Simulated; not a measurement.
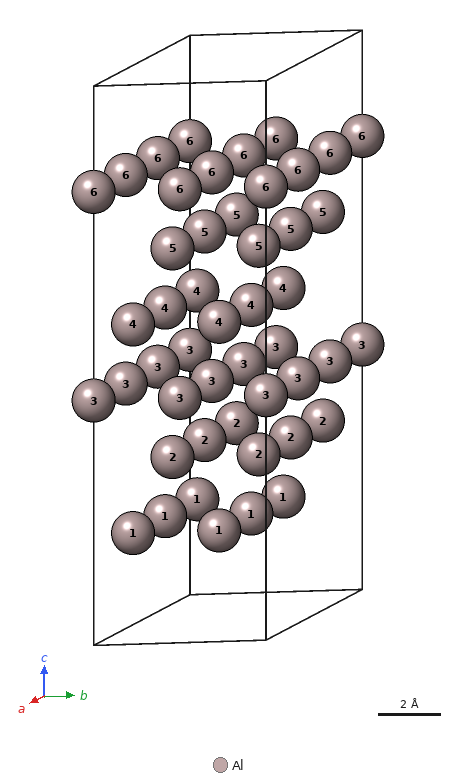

Figure 1. The structure as given in the input (spheres-only view of the 3 × 2 repeat of the cell, with the vacuum cut short, seen slightly off an axis; atoms are numbered from 1 in the order of the input).

Single-point calculation, with input and output: Al

- system: Al (slab, 6 atoms in the cell)
- method: DFT LDA, scalar-relativistic, plane waves, PAW, no spin polarisation

The structure derives from an entry of the Crystallography Open Database. Figures and captions count atoms from 1; the log counts them from 0 in places.

### Input file
```yaml
crystal:
  lattice:
    - [2.8168441069, 0.0, 0.0]
    - [-1.4084220535, 2.4394585551, 0.0]
    - [0.0, 0.0, 26.4997179115]
  atoms:
    - { symbol: Al, position: [0.6666666667, 0.3333333333, 0.2830218806] }
    - { symbol: Al, position: [0.3333333333, 0.6666666667, 0.3698131284] }
    - { symbol: Al, position: [0.0, 0.0, 0.4566043761] }
    - { symbol: Al, position: [0.6666666667, 0.3333333333, 0.5433956239] }
    - { symbol: Al, position: [0.3333333333, 0.6666666667, 0.6301868716] }
    - { symbol: Al, position: [0.0, 0.0, 0.7169781194] }
basis:
  ecutwfc: 420
kpoints:
  mp_grid: { grid: [12, 12, 1] }
hamiltonian:
  xc: lda
scf:
  occupations: { method: gaussian, width: 0.1 }
output:
  forces: true
  stress: true
  eigenvalues: true
  write_density: true
  write_potential: true
  elf: true
  volumetric_format: npy
efield:
  axis: 3
  dipole_correction: true
```

Launched with:
```bash
dft run input.yaml --threads 1 --pin off --max-ram 2560MiB --backend cpu --events-out ev --progress --plain --runs-dir out
```

### What the program printed
```
Engine: dft, aarch64-unknown-linux-gnu
Pseudopotentials: kind: paw
Pseudopotential: Al, paw, valence charge 3, recommended cutoff 420 eV (normal), Al.paw
Functional definition: SPW92
  exchange = slater_x
  correlation = pw_c
Crystal: 6 atoms, lattice volume = 182.095 Å³
Basis set: ecut = 420 eV, 3581 PW (Γ)
Bands: 15, of which v1, the nominal top of the filled ones, is band 9 counted from 1 (8 counted from 0)
Symmetry: 6 space group operations
k-points: 19 of 144 (time reversal used)
Non-local potential: Al, projectors of the file, l = 0: 2, l = 1: 2, l = 2: 1
PAW form: soft (Blöchl's): semilocal exchange-correlation on the pseudo side does not see the compensation charge
PAW frozen core: Al, regenerated for the run's functional, and the local potential with it (the file was generated under x = pbe(κ = 0.804, μ = 0.2195149727645171), c = pbe(β = 0.06672455060314922))
PAW one-centre angular grid: Al, 110 points (default); XC on 64 Gauss nodes
Initial density: superposition of atomic densities (neutral atoms: chi_scale 0, normalization atom), corrected by the library's trained network
Initial wavefunctions: pseudopotential atomic-orbital guess
Functional: x = slater, c = lda
SCF iter   1: F=—  HF=-3076.463750 eV  |F-HF|=—  |Δ(HF+E_count)|=         —  Δρ=3.17e-3  dr2=2.39e-1  ethr=1.77e-3  p=0.000 e·Å  D=2.52e-14 V/Å  ΔV_dip=-0.00 eV  dr2_dipole=2.31e-6  V_vac-E_F(+/−)=4.36/4.36 eV  ⟨swp⟩=9.2  Hψ=2291  notcnv=0
efield: sawtooth ramp at fractional position 0.9500 (placed from the atoms, in the widest stretch of the axis that holds none; the zero of the levels goes with the place), width 0.1000; the density the first Hamiltonian is built on has a dipole p = 0.000 e·Å; the dipole correction subtracts the counter field D = 2.52e-14 V/Å, which shifts the + side's vacuum level by -0.00 eV against the − side's; the planar-averaged density in the ramp window peaks in size at 1.3e-4 e/Å³
preconditioner: auto → LDOS  [metal: Δε(μ)=0.016 eV  Ē_g=6.904 eV  σ=0.100 eV  W_gap=0.09  n_scr=14 (ndim 8)  ℏωp=11.7 eV  f_vac=0.389  D(μ)=3.73/eV (n_scr^D=16)  β→1.0]
SCF iter   2: F=—  HF=-3076.448635 eV  |F-HF|=—  |Δ(HF+E_count)|=   1.51e-2  Δρ=9.13e-4  dr2=4.67e-3  ethr=1.33e-3  p=-0.000 e·Å  D=-2.56e-4 V/Å  ΔV_dip=0.01 eV  dr2_dipole=1.28e-5  V_vac-E_F(+/−)=4.19/4.18 eV  ⟨swp⟩=1.3  Hψ=456  notcnv=0  defer=11
SCF iter   3: F=—  HF=-3076.448653 eV  |F-HF|=—  |Δ(HF+E_count)|=   1.78e-5  Δρ=3.17e-4  dr2=3.29e-3  ethr=2.59e-5  p=0.000 e·Å  D=2.47e-4 V/Å  ΔV_dip=-0.01 eV  dr2_dipole=1.67e-5  V_vac-E_F(+/−)=4.25/4.26 eV  ⟨swp⟩=2.6  Hψ=455  notcnv=0  defer=14
SCF iter   4: F=—  HF=-3076.448525 eV  |F-HF|=—  |Δ(HF+E_count)|=   1.28e-4  Δρ=8.47e-5  dr2=8.60e-5  ethr=1.83e-5  p=-0.000 e·Å  D=-9.63e-5 V/Å  ΔV_dip=0.00 eV  dr2_dipole=2.27e-6  V_vac-E_F(+/−)=4.23/4.23 eV  ⟨swp⟩=1.5  Hψ=290  notcnv=0  defer=14
SCF iter   5: F=—  HF=-3076.448527 eV  |F-HF|=—  |Δ(HF+E_count)|=   2.80e-6  Δρ=2.52e-5  dr2=3.29e-6  ethr=4.78e-7  p=0.000 e·Å  D=3.52e-5 V/Å  ΔV_dip=-0.00 eV  dr2_dipole=6.63e-7  V_vac-E_F(+/−)=4.23/4.24 eV  ⟨swp⟩=2.2  Hψ=387  notcnv=0  defer=14
SCF iter   6: F=—  HF=-3076.448528 eV  |F-HF|=—  |Δ(HF+E_count)|=   8.99e-7  Δρ=8.26e-6  dr2=3.82e-7  ethr=1.83e-8  p=-0.000 e·Å  D=-1.63e-5 V/Å  ΔV_dip=0.00 eV  dr2_dipole=3.89e-8  V_vac-E_F(+/−)=4.24/4.24 eV  ⟨swp⟩=2.3  Hψ=442  notcnv=0  defer=14
SCF iter   7: F=-3076.448528 eV  HF=-3076.448528 eV  |F-HF|=5.51e-8  |Δ(HF+E_count)|=   1.32e-7  Δρ=2.37e-6  dr2=6.23e-8  ethr=5.56e-10  p=0.000 e·Å  D=4.51e-6 V/Å  ΔV_dip=-0.00 eV  dr2_dipole=1.09e-8  V_vac-E_F(+/−)=4.24/4.24 eV  ⟨swp⟩=17.6  Hψ=2625  notcnv=0
SCF 1 converged in 7 iterations: F = -3076.448528 eV  dr2 = 6.23e-8
  greatest PAW one-centre occupation: 0.475 electrons in one spin orbital (limit 2), on the Al atom at site 5 (counted from 0), in its partial waves of l = 0
```

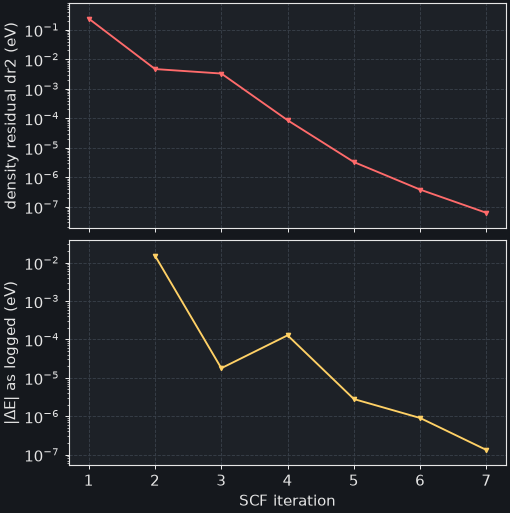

Figure 2. Convergence of the self-consistent field: density residual dr2 and size of the energy change against the SCF iteration. The residual falls at every step.

```
WARN: The output density's exchange-correlation potential varies sharply where the density is thin. Do not read a vacuum level from v_tot or v_xc, or from such a field of the output density. On a cell that repeats whose density bears no net charge and no dipole along the vacuum's axis use v_es (v_loc + v_h of the components); under efield.dipole_correction with no amplitude use v_es + v_field, which holds any external_charges[].barrier, or the levels of the report's work_function block, which leave it out; under a non-zero efield.amplitude the vacuum is tilted and has no level; on a cell that repeats and bears such a dipole with no correction it is tilted too, and efield.dipole_correction with no amplitude gives each side of its ramp a level where efield: is served; in a cell that repeats whose density bears a net charge (total_charge, or a fill off its count) it is curved and has none; of a slab under crystal.periodic whose density bears no net charge use v_es, which has a level on each side, short of where the two are joined; of another it falls or rises all the way out and has none; of a slab beside external_charges read slab_vacuum_level instead, which it has where they leave it neutral. The grid or the basis barely resolves most such structure, and the values can differ between equally converged runs; as a rule a tighter scf.convergence.dr2_threshold does not remove it. Where the density itself ripples (under the LDA too) a higher basis.ecutwfc lessens it. The files hold the spikes' plane waves up to the density's cutoff. Files: v_tot_of_output_density and the like, and their columns of v_z.tsv (output.write_potential); v_xc_of_output_density and the like, and their columns of v_comp_z.tsv (output.write_potential_components). Measured: with its Gaussian average of σ = 0.25 Å subtracted twice, the exchange-correlation potential is over 0.1 eV at 133 of the grid points where the equally averaged density (valence and model cores) is under 1e-3 e/Å³, and 0.191 eV at the most among them, at an averaged density of 9.6e-6 e/Å³. The input density's (outcome.potential() and, of a run that writes arrays, v_tot and v_xc) is over 0.1 eV, so measured, at 142 points of its own thin density, 0.196 eV at the most. See output.write_potential in the manual, Limitations
SCF converged after 7 iterations
Free energy (F): -3076.448528 eV
Harris-Foulkes:  -3076.448528 eV  (|F-HF|=5.51e-8)
Internal energy: -3076.427969 eV  (E = F + TS)
E sigma→0 (E₀):  -3076.438249 eV
Entropy (-TS):   -0.020559 eV (-3.426 meV/atom)
Fermi energy:    2.236039 eV
Dipole field:    D = -0.000143 V/Å  (p = -0.000144 e·Å, saw-weighted, corrected)
Work function:   Φ+ = 4.2370 eV   Φ− = 4.2332 eV
Levels:          The Fermi level and band energies are counted from a zero that moves with the ramp; work functions are not
--- Per-component energies (eV) ---
  E_band       = -36.381650
  E_kinetic    = 137.047836
  E_local      = -4293.660348  (includes V_loc(G=0)·N_el)
  E_nonlocal   = 66.769014
  E_hartree    = 2126.247157
  E_xc         = -235.391372
  E_vxc        = -174.895984  (∫ρ·V_xc dr)
  E_paw        = -2659.739665  (= ΣΔE_a)
  E_vpaw       = -24.126447  (= ΣTr[D̂ρ^β])
  E_aug_tail   = -0.000024  (compensation charges beyond the density's cutoff)
  E_efield     = 0.000000  (sawtooth field / dipole correction)
  E_vefield    = 0.000000  (∫n·V_field dr)
  E_ewald      = 1781.965134
  E_core_change = 0.334299  (= ΣΔE_core)
  E_smearing   = -0.020559  (= −TS)
  E_closure    = 0.000000  (closes the sum)
  Σ components = -3076.448528   (vs F -3076.448528, Δ=0.00e0)
--- Forces (eV/Å), atoms counted from 1 ---
  atom   1  Al     0.00000000    -0.00000000    -0.05796232
  atom   2  Al     0.00000000    -0.00000000     0.12154547
  atom   3  Al     0.00000000    -0.00000000    -0.03924446
  atom   4  Al     0.00000000     0.00000000     0.03926188
  atom   5  Al    -0.00000000     0.00000000    -0.12158544
  atom   6  Al    -0.00000000     0.00000000     0.05801919
  max |Σ_I F_I| component: 3.43e-5 eV/Å
--- Stress (GPa, compression-positive) ---
       -0.782703       0.000000       0.000000
        0.000000      -0.782703      -0.000000
        0.000000       0.000000      -0.073324
  P = ⅓ Tr σ = -0.5462 GPa (-5.462 kbar)
--- Band table (eV; the first three rows and the last of 19) ---
  k-point 0: bands = ["-8.8780", "-8.3805", "-7.5515", "-6.4041", "-4.9692", "-3.2462", "-1.5054", "0.6176", "2.7286", "4.6261", "5.8395", "6.8225", "6.9577", "8.8386", "8.8933"]
  k-point 1: bands = ["-8.7060", "-8.2090", "-7.3809", "-6.2346", "-4.8009", "-3.0778", "-1.3450", "0.7779", "2.8863", "4.7833", "6.0052", "6.9842", "7.1222", "8.9757", "9.0434"]
  k-point 2: bands = ["-8.1913", "-7.6960", "-6.8705", "-5.7276", "-4.2976", "-2.5753", "-0.8645", "1.2545", "3.3479", "5.2265", "6.4688", "7.3181", "7.5659", "7.7692", "8.1019"]
  k-point 18: bands = ["-0.8815", "-0.8815", "-0.8811", "-0.4628", "-0.4628", "-0.3181", "0.1902", "0.4108", "0.4108", "0.9417", "1.6421", "1.6421", "3.1793", "3.1794", "3.4341"]
```

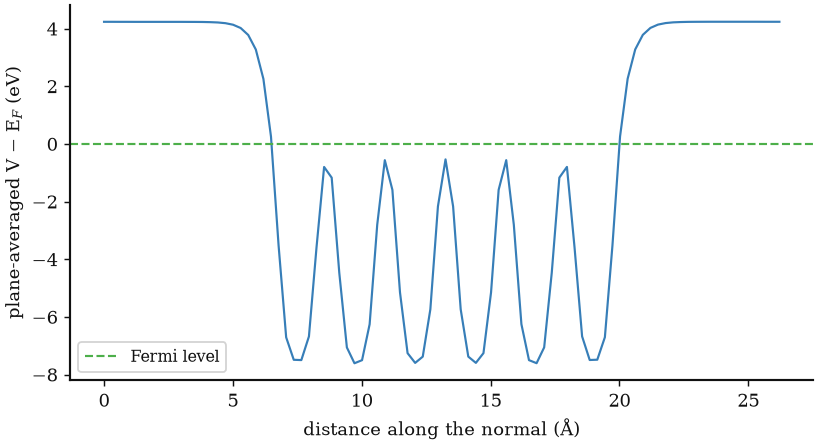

Figure 3. Plane average of the electrostatic potential energy of an electron across the cell, from the Fermi level. The vacuum level lies 4.24 eV above the Fermi level.

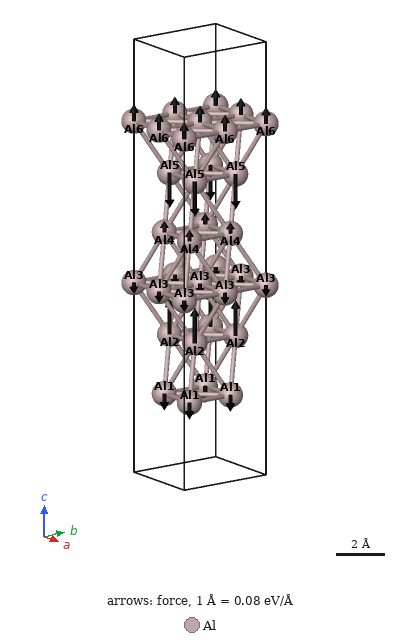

Figure 4. Forces on the atoms as black arrows (ball-and-stick view of the 2 × 2 repeat of the cell, with the vacuum cut short, seen slightly off an axis; atoms are numbered from 1 in the order of the input). The largest act on Al2, Al5 (0.12 eV/Å); Al1, Al6 (0.06 eV/Å); Al3, Al4 (0.04 eV/Å). The geometry is not a stationary point of this energy.

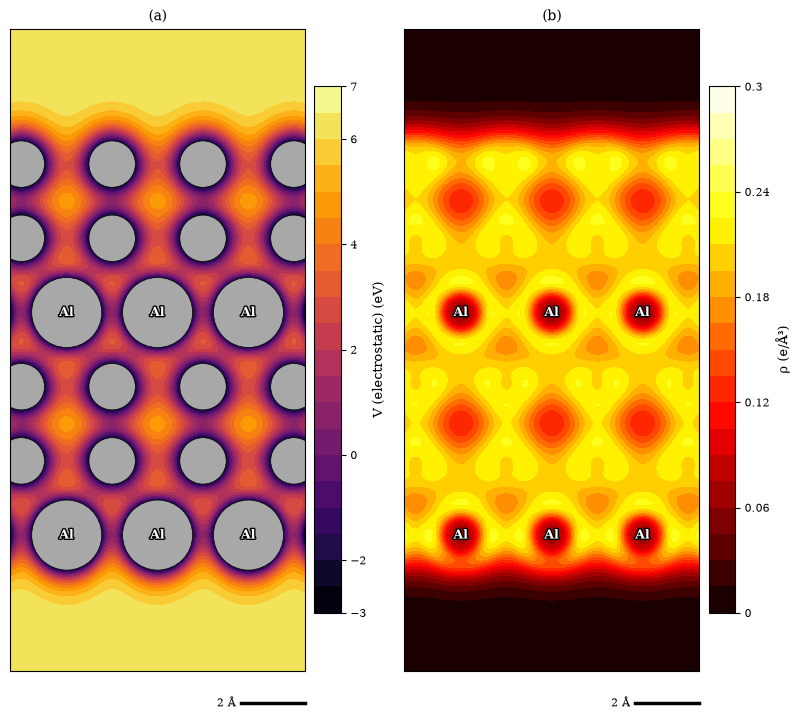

Figure 5. (a) electrostatic potential (local pseudopotential plus Hartree) felt by an electron; (b) valence charge density (pseudo) on the (010) plane of the calculation cell, a cut from vacuum to vacuum. Grey discs, where drawn, cover atomic cores. Atoms in the plane: Al. Al–Al (2.82 Å): the density is about 0.21 e/Å³ at the midpoint. The density dies away to nearly zero in the vacuum. The plotted fields are those of the smooth pseudo-waves, so they aren't physical inside the PAW spheres.

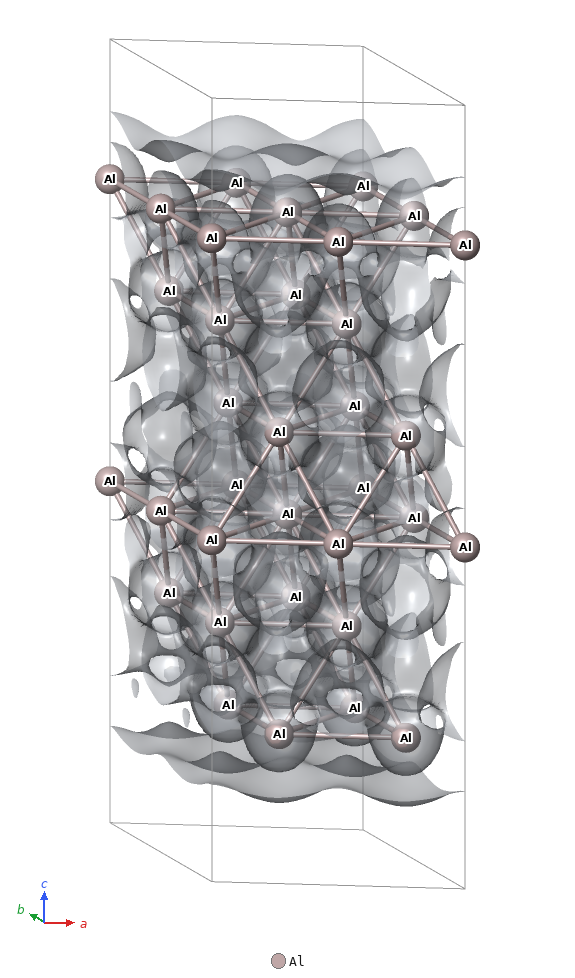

Figure 6. Isosurface of the ELF at 0.55 (grey), seen slightly off an axis. Only the valence region is drawn (cores and ρ < 0.01 e/Å³ removed). Sticks mark near contacts. Counts are for one cell; the picture repeats the cell along the surface. Profiles from the grid: Al–Al (2.82 Å): the ELF peaks at about 0.65 between the atoms.

### Summary

- outcome: converged
- electrons treated: 18
- free energy: −3076.4485 eV
- work function, top face: 4.24 eV
- work function, bottom face: 4.23 eV
- Fermi energy: 2.236 eV
- gap on the k-point mesh: none (metallic)
- work function (upper face): 4.24 eV
- largest force (length of the vector): 0.122 eV/Å
- hardware: 1 thread of Arm Neoverse V1, 24 GiB of memory available, shared host
- wall time: 7.2 s
- peak memory: 0.32 GiB

The program warns: the exchange-correlation potential is rough where the density is thin.
